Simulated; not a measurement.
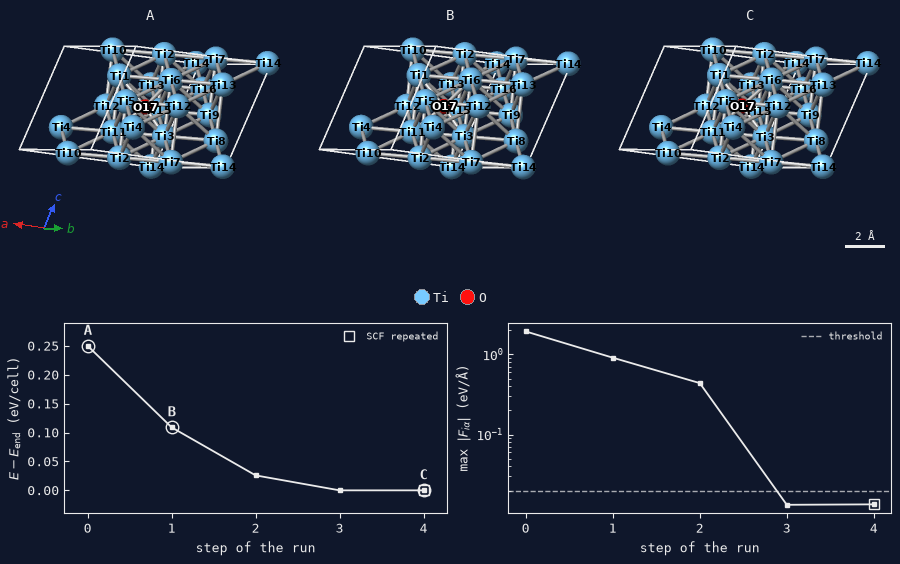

Frames of a relaxation of a defect cell of composition Ti$_{16}$O, marked on the history of the run. The picture is a ball-and-stick view of the cell of the calculation (origin shifted), seen from a free direction.

Case: O interstitial, charge +0, atoms relaxed.

Computed with DFT PBE, scalar-relativistic, plane waves, PAW. (plane-wave cutoff 420 eV; k-point mesh 4 × 4 × 4; occupations gaussian; smearing width 0.1 eV; mesh shifted by (0.5, 0.5, 0.5); no spin polarisation; atoms relaxed in a fixed cell; force threshold 0.02 eV/Å; at most 60 steps)

Q: Describe the path.

A: The atom that moves furthest is O17 (0.16 Å roughly along [3 0 1]). Largest moves by element: O 0.16 Å, Ti 0.04 Å. The lattice vectors keep their values. Some distances before and after: Ti3–O17 1.927 → 2.087 Å, Ti6–O17 1.970 → 2.087 Å, Ti1–O17 2.190 → 2.087 Å, Ti15–O17 2.006 → 2.087 Å. Among the angles between lasting bonds that change: Ti5–O17–Ti15 171.1° → 179.9°, Ti6–O17–Ti11 172.0° → 179.9°, Ti3–O17–Ti6 96.5° → 90.1°. Over 3 accepted moves (4 points after the start) the energy falls by 0.250 eV per cell of the calculation. Largest force component: 1.9 eV/Å at the start, 0.013 eV/Å at the end. 1 step only repeated the SCF at the same geometry. From step 0 to 1: Ti and O atoms move most (0.07 Å), energy −0.141 eV per cell of the calculation. From step 1 to 4: O17 moves most (0.09 Å), energy −0.109 eV per cell of the calculation.

Limits of the set-up: the periodic images lie only 7.1 Å apart, so the values are limited by the cell's size.

A run of the PBE relaxation behind this (17 atoms in its input) took 3.5 min of wall time on 4 threads of Arm Neoverse V1, with a peak memory of 1.5 GiB. Command: `dft run input.yaml --threads 4 --pin off --max-ram 8192MiB --backend cpu --events-out ev --progress --plain --runs-dir out`. The host was shared, so the time is rough. The program was a development build.
